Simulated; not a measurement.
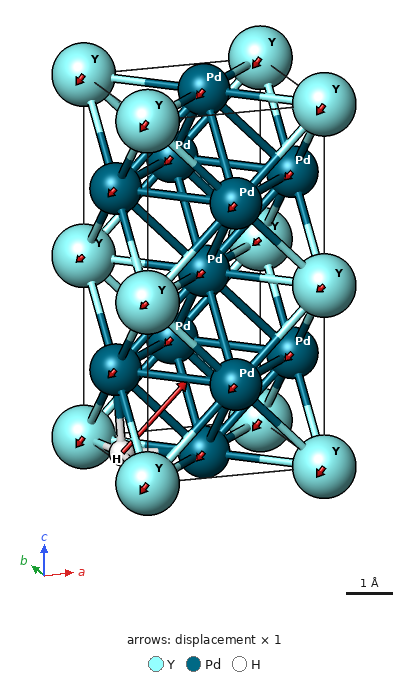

A relaxation of solid Y$_{2}$HPd$_{6}$ (set up in Pm) (coarse preliminary run). The starting structure is drawn; red arrows show the displacements (the part carried along by the change of the cell is left out), at their true length.

The picture is a ball-and-stick view of the cell of the calculation, reduced to other axes, seen slightly off an axis. Lengths and directions refer to the drawn axes.

Case: 1 H put on empty site 2 of 2 host cells, relaxed.

Computed with an electronic-structure code, DFT PBE, scalar-relativistic, plane waves, PAW. Settings: plane-wave cutoff 420 eV; k-point mesh 4 × 6 × 6; occupations gaussian; smearing width 0.1 eV; no spin polarisation; cell and atoms relaxed; force threshold 0.0325 eV/Å; at most 70 steps.

**Describe the change and its energy.**

The atom that moves furthest relative to the cell is the H atom (2.17 Å along [2 0 1]). Largest moves by element: H 2.17 Å, Y 0.31 Å, Pd 0.29 Å. Cell: a 4.129 → 4.159 Å (+0.7 %), b 4.129 → 4.156 Å (+0.7 %), c 8.258 → 8.246 Å (−0.1 %). Volume +1.2 %. Some distances before and after: H–Pd 2.223 → 4.396 Å, H–Pd 2.223 → 4.364 Å, H–Pd 4.412 → 2.281 Å, H–Y 2.076 → 3.405 Å. Among the angles between lasting bonds that change: Pd–H–Pd 99.1° → 101.7°. The space group stays Pm (No. 6). After 14 accepted moves (15 points after the start) the energy has fallen by 68.8 meV per atom. Largest force component: 0.24 eV/Å at the start, 0.0071 eV/Å at the end. The pressure goes from 2.53 to −0.02 GPa. The SCF was repeated once at an unchanged geometry on a basis and grid sized afresh for the cell, which shifted the energy by 0.1 meV per atom at most. The run took 4.9 min on 2 threads of Intel(R) Xeon(R) Platinum 8488C (Sapphire Rapids), with other jobs on the host, peak memory 0.81 GiB.
